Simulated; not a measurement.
SnO2

The calculation's input:

```
crystal:
  lattice:
    - [6.4765284108, -6.8269709877, 0.0]
    - [6.4765284108, 6.8269709877, 0.0]
    - [-6.4765284108, 0.0, 6.8270277982]
  atoms:
    - { symbol: Sn, position: [0.7499996605, 0.4999996605, 0.2499993209] }
    - { symbol: Sn, position: [0.4999996605, 0.7499996605, 0.7499993209] }
    - { symbol: Sn, position: [0.2499996605, 0.9999996605, 0.2499993209] }
    - { symbol: Sn, position: [0.9999996605, 0.2499996605, 0.7499993209] }
    - { symbol: Sn, position: [0.5000003395, 0.2500003395, 0.2500006791] }
    - { symbol: Sn, position: [0.2500003395, 0.5000003395, 0.7500006791] }
    - { symbol: Sn, position: [3.395e-07, 0.7500003395, 0.2500006791] }
    - { symbol: Sn, position: [0.7500003395, 3.395e-07, 0.7500006791] }
    - { symbol: Sn, position: [0.125, 0.375, 0.25] }
    - { symbol: Sn, position: [0.875, 0.625, 0.75] }
    - { symbol: Sn, position: [0.625, 0.875, 0.25] }
    - { symbol: Sn, position: [0.375, 0.125, 0.75] }
    - { symbol: Sn, position: [0.375, 0.625, 0.25] }
    - { symbol: Sn, position: [0.125, 0.875, 0.75] }
    - { symbol: Sn, position: [0.875, 0.125, 0.25] }
    - { symbol: Sn, position: [0.625, 0.375, 0.75] }
    - { symbol: O, position: [0.9717105435, 0.2217105435, 0.9434204951] }
    - { symbol: O, position: [0.7217105435, 0.4717105435, 0.4434204951] }
    - { symbol: O, position: [0.4717105435, 0.7217105435, 0.9434204951] }
    - { symbol: O, position: [0.2217105435, 0.9717105435, 0.4434204951] }
    - { symbol: O, position: [0.1532898704, 0.5967122304, 0.2500021009] }
    - { symbol: O, position: [0.9032898704, 0.8467122304, 0.7500021009] }
    - { symbol: O, position: [0.6532898704, 0.0967122304, 0.2500021009] }
    - { symbol: O, position: [0.4032898704, 0.3467122304, 0.7500021009] }
    - { symbol: O, position: [0.2217099516, 0.4717099516, 0.9434204951] }
    - { symbol: O, position: [0.9717099516, 0.7217099516, 0.4434204951] }
    - { symbol: O, position: [0.7217099516, 0.9717099516, 0.9434204951] }
    - { symbol: O, position: [0.4717099516, 0.2217099516, 0.4434204951] }
    - { symbol: O, position: [0.3467122304, 0.4032898704, 0.2500021009] }
    - { symbol: O, position: [0.0967122304, 0.6532898704, 0.7500021009] }
    - { symbol: O, position: [0.8467122304, 0.9032898704, 0.2500021009] }
    - { symbol: O, position: [0.5967122304, 0.1532898704, 0.7500021009] }
    - { symbol: O, position: [0.9032877696, 0.3467101296, 0.2499978991] }
    - { symbol: O, position: [0.6532877696, 0.5967101296, 0.7499978991] }
    - { symbol: O, position: [0.4032877696, 0.8467101296, 0.2499978991] }
    - { symbol: O, position: [0.1532877696, 0.0967101296, 0.7499978991] }
    - { symbol: O, position: [0.0967101296, 0.1532877696, 0.2499978991] }
    - { symbol: O, position: [0.8467101296, 0.4032877696, 0.7499978991] }
    - { symbol: O, position: [0.5967101296, 0.6532877696, 0.2499978991] }
    - { symbol: O, position: [0.3467101296, 0.9032877696, 0.7499978991] }
    - { symbol: O, position: [0.0282900484, 0.2782900484, 0.5565795049] }
    - { symbol: O, position: [0.7782900484, 0.5282900484, 0.0565795049] }
    - { symbol: O, position: [0.5282900484, 0.7782900484, 0.5565795049] }
    - { symbol: O, position: [0.2782900484, 0.0282900484, 0.0565795049] }
    - { symbol: O, position: [0.2782894565, 0.5282894565, 0.5565795049] }
    - { symbol: O, position: [0.0282894565, 0.7782894565, 0.0565795049] }
    - { symbol: O, position: [0.7782894565, 0.0282894565, 0.5565795049] }
    - { symbol: O, position: [0.5282894565, 0.2782894565, 0.0565795049] }
basis:
  ecutwfc: 420
  xc_grid: 2
kpoints:
  mp_grid: { grid: [2, 2, 2], shift: [0.5, 0.5, 0.5] }
hamiltonian:
  xc: pbe
scf:
  occupations: { method: gaussian, width: 0.01 }
output:
  forces: true
  stress: true
  eigenvalues: true
  write_density: true
  write_potential: true
  elf: true
  volumetric_format: npy
```

Launched as:

```sh
dft run input.yaml --threads 4 --pin off --max-ram 10240MiB --backend cpu --events-out ev --progress --plain --runs-dir out
```

Space group P4₂/mnm; a structure from a database of computed crystals, not necessarily the ambient phase.

These are results of DFT PBE, scalar-relativistic, plane waves, PAW, not measurements.

Question: What can the converged valence pseudo-density and electron localisation function tell about the bonding?

Answer: Sn–O (2.09 Å): ρ is about 0.63 e/Å³ halfway; the ELF peaks at about 0.80 in the valence shell of O, 0.6 Å from its nucleus, and is about 0.25 at the midpoint: no shared electron pair shows on this line.

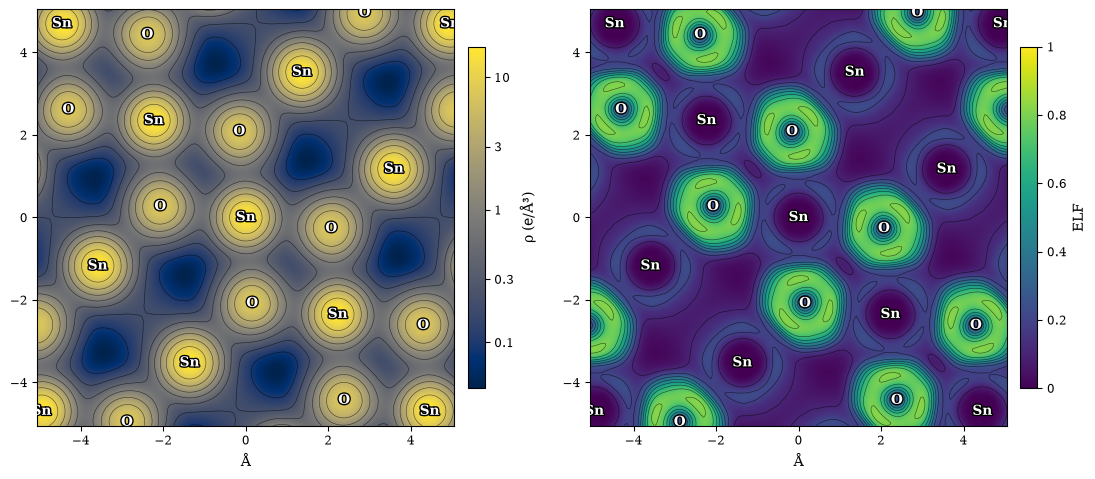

Computed valence pseudo-density and electron localisation function on the (11̄0) plane of the calculation cell, in this order. 

Core electrons are frozen (PAW), and the valence fields are smoothed inside the atomic spheres.

Timing: the PBE single point behind this (48 atoms in its input) took 15 s (wall time) on 4 threads of Arm Neoverse V1, with a peak memory of 2.3 GiB. The host was shared, and the program was a development build.
